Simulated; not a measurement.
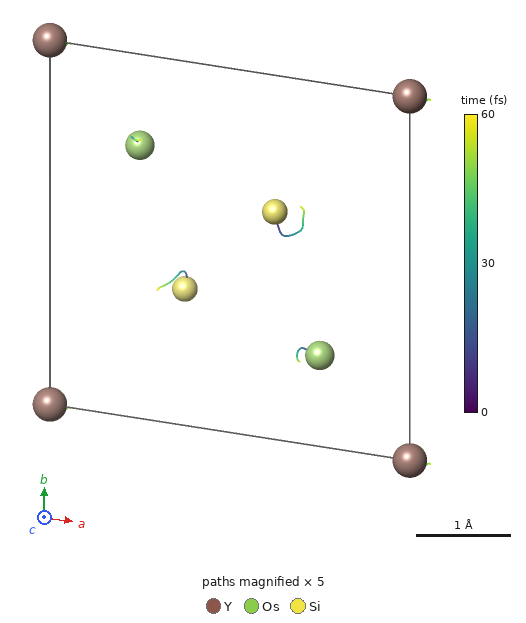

First-principles dynamics of a 5-atom cell of YSi2Os2 (set up in I4/mmm), 60 fs long. Lines trace each atom's path, coloured by time; spheres stand at the starting positions. The excursions are magnified 5 times. Seen along the c axis in the simulation cell.

The calculation used DFT, PAW plane waves, PBE. Settings: plane-wave cutoff 420 eV; k-point mesh 4 × 4 × 3; cold smearing 0.15 eV; Langevin thermostat (NVT); set temperature 300 K; time step 3 fs.

Input
```yaml
crystal:
  lattice:
    - [0.0, 4.163914, 0.0]
    - [4.163914, 0.0, 0.0]
    - [2.081957, 2.081957, -4.878809]
  atoms:
    - { symbol: "Y", position: [0.0, 0.0, 0.0] }
    - { symbol: Os, position: [0.75, 0.25, 0.5] }
    - { symbol: Os, position: [0.25, 0.75, 0.5] }
    - { symbol: Si, position: [0.375, 0.375, 0.25] }
    - { symbol: Si, position: [0.625, 0.625, 0.75] }
kpoints:
  mp_grid: { grid: [4, 4, 3] }
magnetization:
  spin_polarized: false
scf:
  occupations: { method: cold, width: 0.15 }
hamiltonian:
  pseudopotentials: { kind: paw }
  xc: pbe
basis:
  ecutwfc: 420
md:
  timestep: 3.0
  n_steps: 20
  ensemble: nvt_langevin
  temperature: 300.0
  initial_velocities: maxwell_boltzmann
  seed: 125702
```

Command:
```bash
dft run input.yaml --threads 2 --pin off --max-ram 2560MiB --backend cpu --events-out ev --progress --plain --runs-dir out
```

Question: How do the atoms move?

Answer: Root-mean-square distances from the starting positions over the second half, with the common drift of all atoms taken out: Si 0.06 Å, Os 0.06 Å, Y 0.04 Å. The run lasts only 60 fs, too short to tell vibration from diffusion.

Limits of the set-up: the k-point mesh may be coarse for a cell with partly filled bands.

The run took 22 s on 2 threads of Intel(R) Xeon(R) Platinum 8559C (Emerald Rapids), on a shared host, peak memory 0.47 GiB.
